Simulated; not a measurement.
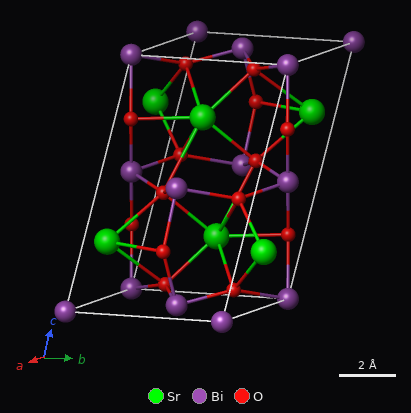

Structure drawing (ball-and-stick), viewed slightly off an axis. One conventional unit cell is framed, with atoms on its boundary repeated.

SrBiO3, space group P2_1/c (No. 14), a = 5.948 Å, b = 6.128 Å, c = 10.362 Å, α = 90.00°, β = 124.94°, γ = 90.00°. Origin of the cell: a structure listed in the Materials Project. Earlier steps of the study, as a rule a relaxation of our own, may have changed the cell and positions, so they can lie some per cent off the listed ones. It was run through an electronic-structure code as a DFT input.

This one geometry was computed with an electronic-structure code (DFT, plane waves, PAW) at five levels of theory: PBE, PBE with spin-orbit coupling, HSE06, PBE0 and r2SCAN. It was relaxed beforehand with r2SCAN.

Which level gives the highest pressure at this volume, and what does that say about its equilibrium volume?

Answer. Highest: PBE (3.8 GPa) and PBE with spin-orbit coupling (4.0 GPa), which points to the largest equilibrium volume. Lowest, with the smallest volume: HSE06 (-1.2 GPa) and PBE0 (-1.3 GPa). Levels within 0.5 GPa of each other can't be told apart.

How does the band gap change with the level of theory?

Answer. PBE with spin-orbit coupling: a gap of 0.47 eV, indirect; PBE: a gap of 0.56 eV, indirect; r2SCAN: a gap of 0.73 eV, indirect; HSE06: a gap of 1.22 eV, indirect; PBE0: a gap of 1.89 eV, indirect.

Collect the results in a table.

Answer.
| level | cutoff (eV) | k-mesh of the run's cell | gap (eV) | pressure (GPa) |
| --- | --- | --- | --- | --- |
| PBE | 420 | 6×4×4 | 0.56 | 3.8 |
| PBE with spin-orbit coupling | 420 | 6×4×4 | 0.47 | 4.0 |
| HSE06 | 420 | 4×2×2 | 1.22 | -1.2 |
| PBE0 | 420 | 4×2×2 | 1.89 | -1.3 |
| r2SCAN | 500 | 6×4×4 | 0.73 | 0.0 |

Gaps are taken on the k-mesh or band path of each run.

Time and hardware: 5 timed runs behind this (inputs of 20 atoms) took 12 s to 1.8 min of wall time each (median 21 s), on one NVIDIA H100 GPU, with 2 threads of AMD EPYC 7R13 (Zen 3). Of these: PBE band structure, 12 s; r2SCAN single point, 16 s; PBE0 single point, 87 s; HSE06 single point, 1.8 min. The times give a sense of scale, and aren't a controlled comparison. The hosts were shared, and the program was a development build.
